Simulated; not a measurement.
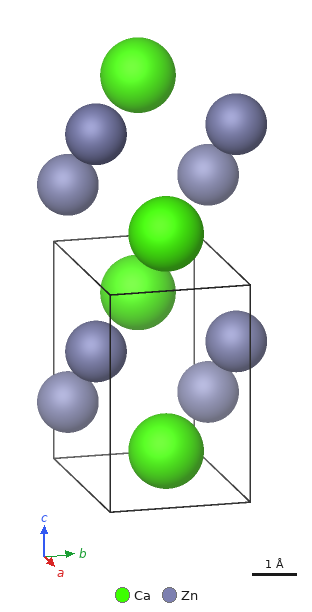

The starting point is a symmetric starting cell of CaZn (made from another compound by putting Ca in place of Mg). The picture is a spheres-only view of the cell of the calculation, repeated 1 × 1 × 2 with one cell outlined, seen slightly off an axis.

All numbers below come from DFT PBEsol, scalar-relativistic, plane waves, PAW. Settings: plane-wave cutoff 420 eV; k-point mesh 8 × 12 × 8; occupations gaussian; smearing width 0.1 eV; no spin polarisation.

Change: The cell is strained by +4.8 % along b, +2.6 % along a, +1.0 % along c (volume +8.7 %) and atoms are displaced by up to 0.21 Å (root mean square over those that move 0.16 Å) relative to the cell: Ca1 0.21 Å along −c, Zn3 0.09 Å along +c. No relaxation follows. The starting cell wasn't computed here and needn't be at equilibrium, so the pressure needn't be due to the change alone.

Input file:
```yaml
crystal:
  lattice:
    - [5.07276187, 0.0, 0.0]
    - [0.0, 3.5398566086, 0.0]
    - [0.0, 0.0, 5.2805515669]
  atoms:
    - { symbol: Ca, position: [0.75, 0.5, 0.1560488121] }
    - { symbol: Ca, position: [0.25, 0.5, 0.8439511879] }
    - { symbol: Zn, position: [0.75, 0.0, 0.6946628981] }
    - { symbol: Zn, position: [0.25, 0.0, 0.3053371019] }
basis:
  ecutwfc: 420
kpoints:
  mp_grid: { grid: [8, 12, 8] }
hamiltonian:
  xc: pbesol
scf:
  occupations: { method: gaussian, width: 0.1 }
output:
  forces: true
  stress: true
  eigenvalues: true
```

What does the calculation give for the changed structure?

The pressure is 0.2 GPa (not all of it need come from the change, since the unchanged cell can be under pressure at this level too). The principal stresses (compression positive) are 2.2 GPa along a, −0.1 GPa along c, −1.6 GPa along b. The largest forces, 1.7 eV/Å, act on Ca1 and Ca2; on Ca1 it points along +c. The forces point straight back along the displacements (cosine −0.99). Some distances before and after: Ca–Zn 3.031 → 3.350 Å, Ca–Ca 3.215 → 3.025 Å, Ca–Zn 3.193 → 3.011 Å, Ca–Ca 3.377 → 3.540 Å. The space group stays Pmma (No. 51).

The changed structure in the same view:

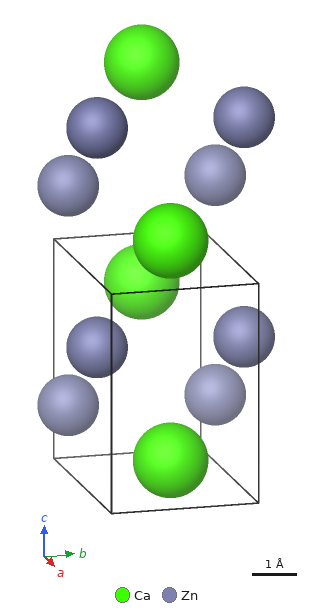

The PBEsol single point behind this (4 atoms in its input) took 23 s of wall time on one thread (processor not recorded). The program was a development build.
